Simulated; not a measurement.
# Two runs on CdAu

System: CdAu (2 atoms in the cell).
Method of run 1: DFT PBE, scalar-relativistic, plane waves, PAW, no spin polarisation.

The structure derives from an entry of the Crystallography Open Database. Text and figures count atoms from 1; the logs count them from 0 in places.

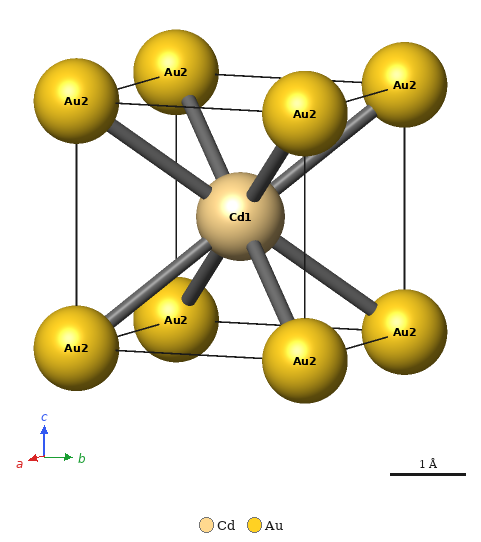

**Figure 1.** The structure (ball-and-stick view of the cell of the calculation, seen slightly off an axis; atoms are numbered from 1 in the order of the input).

## The input, run 1
```yaml
crystal:
  lattice:
    - [3.34, 0.0, 0.0]
    - [0.0, 3.34, 0.0]
    - [0.0, 0.0, 3.34]
  atoms:
    - { symbol: Cd, position: [0.5, 0.5, 0.5] }
    - { symbol: Au, position: [0.0, 0.0, 0.0] }
basis:
  ecutwfc: 420
kpoints:
  mp_grid: { grid: [16, 16, 16] }
hamiltonian:
  xc: pbe
scf:
  occupations: { method: gaussian, width: 0.15 }
output:
  forces: true
  stress: true
  eigenvalues: true
```

Hardware: 1 thread of an x86-64 CPU, shared host.

## Output, shortened to warnings, some set-up lines, iterations and results (run 1)
```
Basis set: ecut = 420 eV, 739 PW (Γ), exchange–correlation on 48×48×48 points (8 copies of the dense FFT grid, shifted against one another)
Symmetry: 48 space group operations
k-points: 165 of 4096
Initial density: superposition of atomic densities (neutral atoms: chi_scale 0, normalization atom), corrected by the library's trained network
[...]
SCF iter   1: F=—  HF=-21404.118738 eV  |F-HF|=—  |Δ(HF+E_count)|=         —  Δρ=2.03e-3  dr2=1.61e-3  ethr=1.77e-3  ⟨swp⟩=5.2  Hψ=15082  notcnv=0
SCF iter   2: F=—  HF=-21404.119241 eV  |F-HF|=—  |Δ(HF+E_count)|=   5.02e-4  Δρ=1.04e-3  dr2=3.75e-4  ethr=4.14e-6  ⟨swp⟩=2.2  Hψ=6877  notcnv=0
SCF iter   3: F=—  HF=-21404.119228 eV  |F-HF|=—  |Δ(HF+E_count)|=   1.27e-5  Δρ=3.17e-4  dr2=2.67e-5  ethr=9.61e-7  ⟨swp⟩=2.4  Hψ=5506  notcnv=0
SCF iter   4: F=—  HF=-21404.119265 eV  |F-HF|=—  |Δ(HF+E_count)|=   3.65e-5  Δρ=5.33e-5  dr2=1.02e-6  ethr=6.85e-8  ⟨swp⟩=2.2  Hψ=6872  notcnv=0
SCF iter   5: F=-21404.119265 eV  HF=-21404.119265 eV  |F-HF|=4.63e-8  |Δ(HF+E_count)|=   2.63e-7  Δρ=2.01e-5  dr2=8.03e-8  ethr=2.62e-9  ⟨swp⟩=2.0  Hψ=5596  notcnv=0
SCF iter   6: F=-21404.119265 eV  HF=-21404.119265 eV  |F-HF|=2.11e-10  |Δ(HF+E_count)|=   1.34e-8  Δρ=4.21e-6  dr2=3.46e-9  ethr=2.06e-10  ⟨swp⟩=3.4  Hψ=15023  notcnv=0
SCF 1 converged in 6 iterations: F = -21404.119265 eV  dr2 = 3.46e-9
SCF converged after 6 iterations
Free energy (F): -21404.119265 eV
Harris-Foulkes:  -21404.119265 eV  (|F-HF|=2.11e-10)
Internal energy: -21404.113050 eV  (E = F + TS)
E sigma→0 (E₀):  -21404.116158 eV
Entropy (-TS):   -0.006214 eV (-3.107 meV/atom)
Fermi energy:    18.073447 eV
--- Per-component energies (eV) ---
  E_band       = -585.134336
  E_kinetic    = 1110.431080
  E_local      = -4512.192970  (includes V_loc(G=0)·N_el)
  E_nonlocal   = 106.066751
  E_hartree    = 2054.598354
  E_xc         = -405.859898
  E_vxc        = -498.394224  (∫ρ·V_xc dr)
  E_paw        = -13788.947232  (= ΣΔE_a)
  E_vpaw       = -900.240971  (= ΣTr[D̂ρ^β])
  E_aug_tail   = 0.001405  (compensation charges beyond the density's cutoff)
  E_ewald      = -5968.210540
  E_smearing   = -0.006214  (= −TS)
  E_closure    = -0.000000  (closes the sum)
  Σ components = -21404.119265   (vs F -21404.119265, Δ=0.00e0)
--- Forces (eV/Å), atoms counted from 1 ---
  atom   1  Cd     0.00000000     0.00000000     0.00000000
  atom   2  Au    -0.00000000    -0.00000000     0.00000000
  max |Σ_I F_I| component: 2.63e-28 eV/Å
--- Stress (GPa, compression-positive) ---
        4.420712       0.000000       0.000000
        0.000000       4.420712       0.000000
        0.000000       0.000000       4.420712
  P = ⅓ Tr σ = 4.4207 GPa (44.207 kbar)
```

The input of run 2 differs as follows (lines with − go, lines with + come):
```diff
-  mp_grid: { grid: [16, 16, 16] }
+  mp_grid: { grid: [14, 14, 14] }
```

Predict how the results change.

The free energy of run 2 is 1.9 meV per atom higher, which measures how much it depends on this numerical setting. The number of SCF iterations is the same. The irreducible k-points go from 165 to 120.

## Output, shortened to warnings, some set-up lines, iterations and results (run 2)
```
Basis set: ecut = 420 eV, 739 PW (Γ), exchange–correlation on 48×48×48 points (8 copies of the dense FFT grid, shifted against one another)
Symmetry: 48 space group operations
k-points: 120 of 2744
Initial density: superposition of atomic densities (neutral atoms: chi_scale 0, normalization atom), corrected by the library's trained network
[...]
SCF iter   1: F=—  HF=-21404.115002 eV  |F-HF|=—  |Δ(HF+E_count)|=         —  Δρ=2.00e-3  dr2=1.58e-3  ethr=1.77e-3  ⟨swp⟩=5.1  Hψ=10987  notcnv=0
SCF iter   2: F=—  HF=-21404.115527 eV  |F-HF|=—  |Δ(HF+E_count)|=   5.25e-4  Δρ=1.03e-3  dr2=3.71e-4  ethr=4.05e-6  ⟨swp⟩=2.2  Hψ=5001  notcnv=0
SCF iter   3: F=—  HF=-21404.115518 eV  |F-HF|=—  |Δ(HF+E_count)|=   8.84e-6  Δρ=3.13e-4  dr2=2.53e-5  ethr=9.52e-7  ⟨swp⟩=2.4  Hψ=3992  notcnv=0
SCF iter   4: F=—  HF=-21404.115547 eV  |F-HF|=—  |Δ(HF+E_count)|=   2.91e-5  Δρ=5.23e-5  dr2=9.30e-7  ethr=6.49e-8  ⟨swp⟩=2.2  Hψ=5065  notcnv=0
SCF iter   5: F=-21404.115547 eV  HF=-21404.115547 eV  |F-HF|=4.19e-8  |Δ(HF+E_count)|=   2.96e-7  Δρ=1.95e-5  dr2=7.59e-8  ethr=2.39e-9  ⟨swp⟩=2.0  Hψ=4091  notcnv=0
SCF iter   6: F=-21404.115547 eV  HF=-21404.115547 eV  |F-HF|=2.95e-10  |Δ(HF+E_count)|=   1.07e-8  Δρ=4.09e-6  dr2=3.10e-9  ethr=1.95e-10  ⟨swp⟩=3.4  Hψ=10976  notcnv=0
SCF 1 converged in 6 iterations: F = -21404.115547 eV  dr2 = 3.10e-9
SCF converged after 6 iterations
Free energy (F): -21404.115547 eV
Harris-Foulkes:  -21404.115547 eV  (|F-HF|=2.95e-10)
Internal energy: -21404.108460 eV  (E = F + TS)
E sigma→0 (E₀):  -21404.112004 eV
Entropy (-TS):   -0.007087 eV (-3.544 meV/atom)
Fermi energy:    18.087923 eV
--- Per-component energies (eV) ---
  E_band       = -585.156286
  E_kinetic    = 1110.435911
  E_local      = -4512.158105  (includes V_loc(G=0)·N_el)
  E_nonlocal   = 106.055312
  E_hartree    = 2054.575627
  E_xc         = -405.864554
  E_vxc        = -498.400386  (∫ρ·V_xc dr)
  E_paw        = -13788.943515  (= ΣΔE_a)
  E_vpaw       = -900.239333  (= ΣTr[D̂ρ^β])
  E_aug_tail   = 0.001405  (compensation charges beyond the density's cutoff)
  E_ewald      = -5968.210540
  E_smearing   = -0.007087  (= −TS)
  E_closure    = -0.000000  (closes the sum)
  Σ components = -21404.115547   (vs F -21404.115547, Δ=0.00e0)
--- Forces (eV/Å), atoms counted from 1 ---
  atom   1  Cd     0.00000000    -0.00000000    -0.00000000
  atom   2  Au    -0.00000000     0.00000000     0.00000000
  max |Σ_I F_I| component: 9.55e-29 eV/Å
--- Stress (GPa, compression-positive) ---
        4.434666       0.000000       0.000000
        0.000000       4.434666       0.000000
        0.000000       0.000000       4.434666
  P = ⅓ Tr σ = 4.4347 GPa (44.347 kbar)
```

## The two runs side by side

| quantity | run 1 | run 2 |
| --- | --- | --- |
| outcome | converged | converged |
| free energy per atom (eV) | −10702.0596 | −10702.0578 |
| energy per atom, smearing taken to zero (eV) | −10702.0581 | −10702.0560 |
| gap on the mesh (eV) | 0.00 | 0.00 |
| pressure (GPa) | 4.42 | 4.43 |
| largest force (eV/Å) | 0.000 | 0.000 |
| SCF iterations | 6 | 6 |
| irreducible k-points | 165 | 120 |
| plane waves at Γ | 739 | 739 |
| wall time (shared host) | 3.8 s | 3 s |

For both runs: Spin–orbit coupling is left out, which matters for Au.
